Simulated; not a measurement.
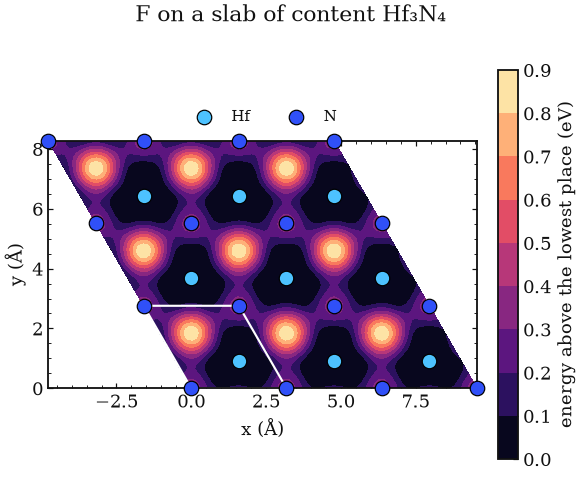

Plotted: energy of the adatom over the surface cell, seen from above for F on a slab of content Hf₃N₄. The map is interpolated from a 3×3 grid and repeated; circles mark the atoms within 1 Å of the top, the white lines the surface cell, whose origin is the highest atom.

Starting cell:
```yaml
crystal:
  lattice:
    - [3.18310, 0.00000, 0.00000]
    - [-1.59150, 2.75660, 0.00000]
    - [0.00000, 0.00000, 24.79690]
  atoms:
    - { symbol: N, position: [0.33333, 0.66667, 0.34278] }
    - { symbol: Hf, position: [0.66667, 0.33333, 0.39519] }
    - { symbol: N, position: [0.00000, 0.00000, 0.44759] }
    - { symbol: Hf, position: [0.33333, 0.66667, 0.50060] }
    - { symbol: N, position: [0.66667, 0.33333, 0.54856] }
    - { symbol: Hf, position: [0.00000, 0.00000, 0.61445] }
    - { symbol: N, position: [0.33333, 0.66667, 0.64628] }
```

Method: energy and height of an adatom over a grid of places on the top face of the given rigid slab, only its height relaxed, places count in fractions of the surface's own cell from its highest atom, energies count from the lowest place, plane waves with PAW datasets, Γ-centred k mesh. Level: PBEsol, no spin polarisation.

- wave cutoff: 420 eV
- k mesh: 9×9×1
- occupations: Gaussian
- smearing width: 0.1 eV
- boundary: dipole corrected
- surface cell: (1, 1)

Q: Where does the adatom sit lowest, and where highest?

A: The lowest grid place is (0.667, 0.333) in fractions of the surface cell, with the adatom 1.30 Å high; the highest is (0.333, 0.667), 0.89 eV above it, at a height of 1.30 Å.

Q: How does the place on top of the highest atom compare?

A: On top of the highest surface atom it lies 0.37 eV above the lowest place.

Q: What adsorption energy does the calculation give at the best place?

A: The adsorption energy at the lowest place is −1.37 eV, counted from the clean slab and the free adsorbate.

Caveats: coarse k mesh; no spin polarisation, a magnetic state may lie lower; xc potential rough in thin density.

Cost: 5 timed runs behind this (PBEsol relaxation; inputs of 7 to 8 atoms) took 36 s to 2.2 min of wall time each (median 73 s), on 2 threads of Arm Neoverse V2 or Intel Xeon 6975P-C (Granite Rapids). Launch command: `dft run input.yaml --threads 2 --pin off --max-ram 5120MiB --backend cpu --events-out ev --progress --plain --runs-dir out`. The hosts were shared, so the times are rough. The program was a development build.
